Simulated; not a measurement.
System: H on a slab of content TiO.

The given structure:
```
CELL_PARAMETERS angstrom
2.87420 0.00000 0.00000
0.00000 5.01760 0.00000
0.00000 0.00000 24.24230
ATOMIC_POSITIONS crystal
Ti 0.00000 0.50000 0.35063
O 0.00000 0.89342 0.35063
Ti 0.50000 0.00000 0.41038
O 0.00000 0.30329 0.42115
O 0.00000 0.80329 0.45935
Ti 0.50000 0.50000 0.47013
Ti 0.00000 0.99538 0.53066
O 0.00000 0.39012 0.52959
Ti 0.50000 0.49615 0.58857
O 0.00000 0.79702 0.60477
O 0.00000 0.30240 0.63978
Ti 0.50000 0.02617 0.64057
```

Input of one of the runs behind the figure:
```
crystal:
  lattice:
    - [2.8742045074, 0.0, 0.0]
    - [0.0, 5.0176385908, 0.0]
    - [0.0, 0.0, 26.2423374777]
  atoms:
    - { symbol: Ti, position: [0.0, 0.5, 0.3239040732] }
    - { symbol: O, position: [0.0, 0.8934205613, 0.3239040732] }
    - { symbol: Ti, position: [0.5, 0.0, 0.3790998993] }
    - { symbol: O, position: [0.0, 0.3032897194, 0.3890495919] }
    - { symbol: O, position: [0.0, 0.8032897194, 0.4243460329] }
    - { symbol: Ti, position: [0.5, 0.5, 0.4342957254] }
    - { symbol: Ti, position: [0.0, -0.0046169668, 0.4902203103] }
    - { symbol: O, position: [0.0, 0.3901237245, 0.4892246844] }
    - { symbol: Ti, position: [0.5, 0.496145933, 0.5437119181] }
    - { symbol: O, position: [0.0, 0.797020482, 0.5586752194] }
    - { symbol: O, position: [0.0, 0.3023990377, 0.5910182694] }
    - { symbol: Ti, position: [0.5, 0.0261730721, 0.5917458027] }
    - { symbol: H, position: [0.5, 0.0261730721, 0.6649100169] }
basis:
  ecutwfc: 420
kpoints:
  mp_grid: { grid: [10, 6, 1] }
hamiltonian:
  xc: pbe
scf:
  occupations: { method: gaussian, width: 0.1 }
output:
  forces: true
  eigenvalues: true
  write_density: true
  write_potential: true
  elf: true
  volumetric_format: npy
relax:
  adjacent_minimum: "off"
  f_tol: 0.03
  max_steps: 70
  constraints: [{ sites: [0, 1, 2, 3, 4, 5] }]
efield:
  axis: 3
  dipole_correction: true
  ramp_width: 0.04
```

Launched with:
```bash
dft run input.yaml --threads 2 --pin off --max-ram 5120MiB --backend cpu --events-out ev --progress --plain --runs-dir out
```

Computed with an electronic-structure code: adsorption at several starting sites on a slab cut from the named crystal, one adsorbate a surface cell, the lower planes held, the adsorption energy counts from the clean slab and the free, spin-polarised adsorbate, negative where bound, plane waves with PAW datasets, Γ-centred k mesh. Level: PBE, no spin polarisation.

- crystal formula: TiO
- crystal space group number: 189
- Miller index h: 1
- Miller index k: 0
- Miller index l: 0
- top plane: Ti
- bottom plane: TiO
- planes: 10
- surface cell: (1, 1)
- slab thickness as cut: 7.24 Å
- vacuum: 17 Å
- surface area: 14.42 Å²
- wave cutoff: 420 eV
- k mesh: 10×6×1
- occupations: Gaussian
- smearing width: 0.1 eV
- boundary: dipole corrected
- adsorbate: H

Sites are named by a rule of distances and placed in fractions of the cell vectors a and b; the slab's top layers relax too; key: 1 = top site at (0.50, 0.03); 2 = hollow site at (0.83, 0.04).

What does the calculation give for the adsorption energy of each starting site?

The adsorbate slid sideways from no. 1 (by 1.8 Å) and no. 2 (by 0.8 Å). Among these starts the lowest is no. 2, at −3.232 eV; no. 1 is 0.585 eV higher.

```json
{"starting site": "no. 1", "adsorption energy (eV)": "-2.647", "height over highest slab atom (Å)": "0.762", "lateral move (Å)": "1.78", "dipole change (e Å)": "-0.042"}
{"starting site": "no. 2", "adsorption energy (eV)": "-3.232", "height over highest slab atom (Å)": "1.189", "lateral move (Å)": "0.78", "dipole change (e Å)": "-0.080"}
```

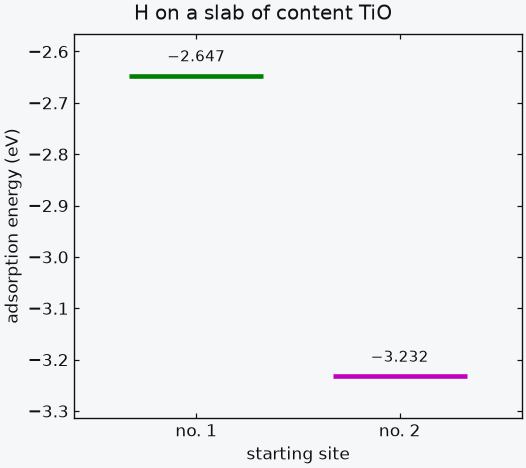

Note: no spin polarisation, a magnetic state may lie lower; xc potential rough in thin density.

Timing: 3 timed runs behind this (PBE relaxation; inputs of 12 to 13 atoms) took 1.8 to 4.7 min of wall time each, on 2 threads of Intel Xeon 6975P-C (Granite Rapids). The hosts were shared with other jobs. The program was a development build.
